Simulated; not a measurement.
System: Zr.

Method: structures of one element relaxed from several starts, energies per atom over the lowest found; plane waves with PAW datasets, scalar-relativistic, 0 K, zero pressure, differences under 4 meV/atom not resolved, mostly without spin and no moment found where it was tried; k meshes differ from cell to cell, which blurs steps of a few meV. Level: PBE.

| setting | value |
| --- | --- |
| wave cutoff | 420 eV |

The lowest cell of each common structure type is shown, the nine lowest types at most, among those that were run; symmetric cells are held by their symmetry and may be saddle points.

Describe the result: the energies of relaxed structures above the lowest found. The cases: hcp; fcc; bcc; omega; dhcp; beta-tin; simple hexagonal; A15; 9R (Sm type).

Hcp and omega lie lowest, within the 4 meV/atom that isn't resolved; among the types shown, next comes 9R (Sm type), from 25.8 meV/atom up. In rising order: hcp (0.0) and omega (0.3), within 4 of each other; 9R (Sm type) (25.8); fcc (38.5); dhcp (48.4); bcc (84.6); A15 (135.5); simple hexagonal (363.6); beta-tin (487.0), in meV/atom.

```
       structure  energy above the lowest (meV/atom)  volume per atom (Å³)
             hcp                                 0.0                 23.39
             fcc                                38.5                 23.19
             bcc                                84.6                 22.84
           omega                                 0.3                 23.11
            dhcp                                48.4                 23.41
        beta-tin                               487.0                 23.57
simple hexagonal                               363.6                 23.87
             A15                               135.5                 22.97
    9R (Sm type)                                25.8                 23.39
```

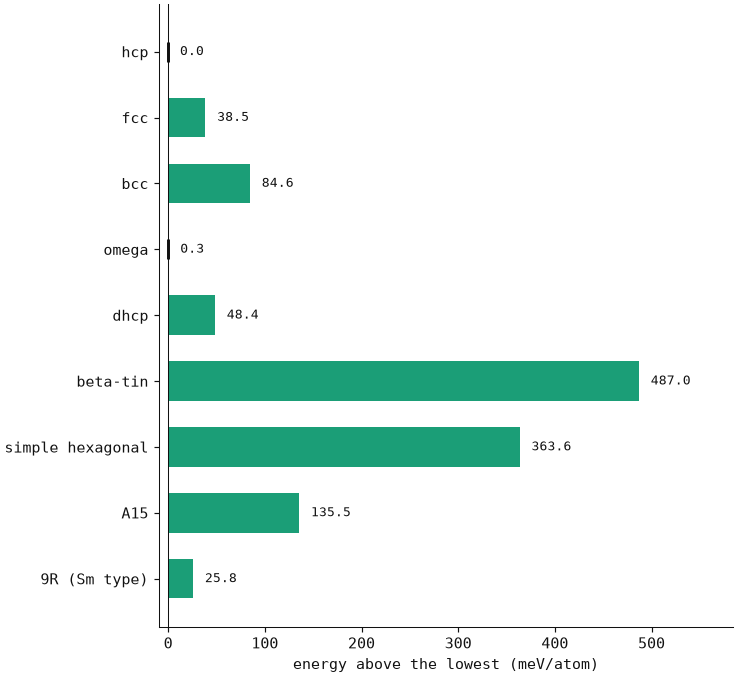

Keep in mind: lowest is a tie; the lowest cell of this level need not be the phase observed; 7 cells of other types, from 17 meV/atom up, lie in this range and aren't shown.

Run times: 23 timed runs behind this (PBE cell relaxation) took 12 s to 13 min of wall time each (median 74 s), on 1 to 4 threads of Arm Neoverse V1 or Intel Xeon Platinum 8375C (Ice Lake), where recorded. Some hosts were shared, and the program was a development build.
